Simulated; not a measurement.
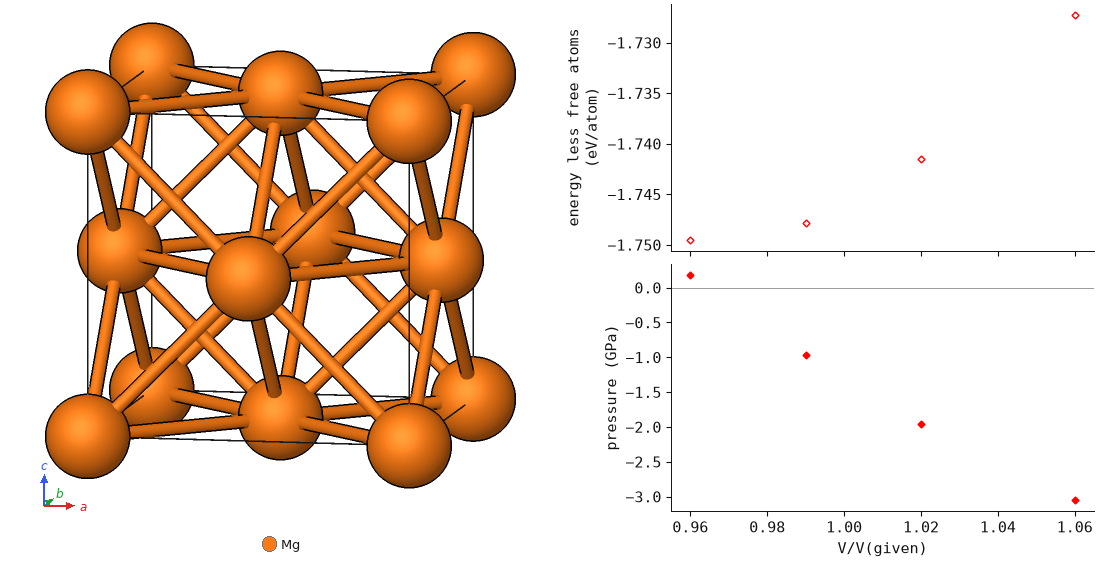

How it was computed, with an electronic-structure code: periodic Kohn-Sham DFT of a crystal at fixed atoms, scaled to the stated factor times the given cell; pressure positive in compression, energy less spherical unpolarised free atoms. Level: LDA.

- method: all-electron LAPW
- relativity: scalar
- k mesh: 16×16×16
- occupations: Fermi–Dirac
- smearing width: 0.03 eV
- basis error target: 1 (meV/atom)
- nucleus: Gaussian

Cell as given: a = 3.174 Å, b = 3.174 Å, c = 3.174 Å, α = 60.00°, β = 60.00°, γ = 60.00°; 1 atom.

Figure. Energy less free atoms and pressure against V/V(given) for Mg, space group Fm-3m (No. 225). The conventional cell is drawn beside the plot.

V(given) is 22.61 Å³/atom.

The energy less free atoms rises from −1.7495 eV/atom at V/V(given) 0.96 to −1.7273 eV/atom at 1.06. The pressure falls from 0.176 GPa at V/V(given) 0.96 to −3.047 GPa at 1.06, and changes sign near 0.96.

Input of one of the runs behind the figure:
```
crystal:
  lattice:
    - [0.0, 2.2591190557, 2.2591190557]
    - [2.2591190557, 0.0, 2.2591190557]
    - [2.2591190557, 2.2591190557, 0.0]
  atoms:
    - { symbol: Mg, position: [0.0, 0.0, 0.0] }
kpoints:
  mp_grid: { grid: [16, 16, 16] }
  band_path:
    path:
      - [0.0, 0.0, 0.0]
      - [0.5, 0.0, 0.5]
      - [0.625, 0.25, 0.625]
      - [0.375, 0.375, 0.75]
      - [0.0, 0.0, 0.0]
      - [0.5, 0.5, 0.5]
      - [0.5, 0.25, 0.75]
      - [0.5, 0.0, 0.5]
    npoints: 5
scf:
  occupations: { method: fermi_dirac, width: 0.03 }
hamiltonian:
  xc: lda
  pseudopotentials: { kind: all_electron, lapw: { basis_error: 0.001 } }
output:
  forces: true
  stress: true
  eigenvalues: true
```

Run as:
```bash
dft run input.yaml --threads 1 --pin off --max-ram 3072MiB --backend cpu --events-out ev --progress --plain --runs-dir out
```

Run times: 4 timed runs behind this took 3.2 to 3.3 s of wall time each, on one thread of Arm Neoverse V2. The hosts were shared, so the times are rough. The program was a development build.
